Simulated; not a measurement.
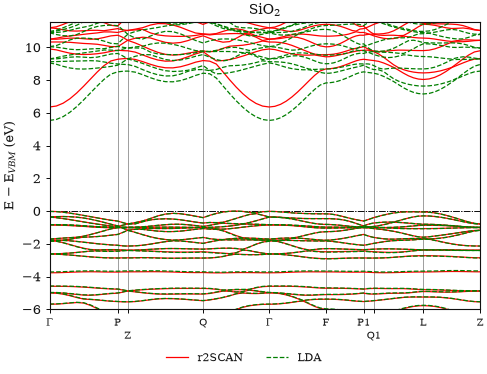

Band structures of SiO₂, space group R32 (No. 155), 9 atoms in the primitive cell (a = 7.951 Å, c = 7.850 Å (hexagonal axes)), by two methods on the same cell. Each is counted from its own valence-band top.

Question: How do the methods compare?

Answer: r2SCAN gives a gap of 6.36 eV along the path and LDA gives a gap of 5.54 eV along the path. Over the top 3 filled bands the two differ by under 0.01 eV on average.

Settings. r2SCAN: built-in PAW, no spin polarisation, no spin-orbit coupling, 5×5×5 k mesh, 500 eV cutoff, Fermi-Dirac smearing of 0.05 eV. LDA: built-in PAW, no spin polarisation, no spin-orbit coupling, 5×5×5 k mesh, 420 eV cutoff, Fermi-Dirac smearing of 0.05 eV.

In reduced coordinates of the cell that was run, P is (0.442, −0.558, 0.442), Z is (0.5, −0.5, 0.5), Q is (0.383, 0.383, 0.383), F is (0.5, −0.5, 0), P1 is (0.558, −0.442, −0.442), Q1 is (0.617, −0.383, −0.383) and L is (0.5, 0, 0). Bands are joined in order of energy. The PAW data sets were made with another functional. LDA, GGA and most meta-GGA functionals understate gaps. The usual form of SiO2 is α-quartz.

Wall time of the runs with 9 atoms in the input: LDA band structure, 34 s; r2SCAN band structure, 42 s. They ran on 4 threads of Arm Neoverse N1. Launch command: `dft run input.yaml --threads 4 --pin off --max-ram 11264MiB --backend cpu --events-out ev --progress --plain --runs-dir out`. Each time covers all that its run computed. The hosts were shared, and the program was a development build.
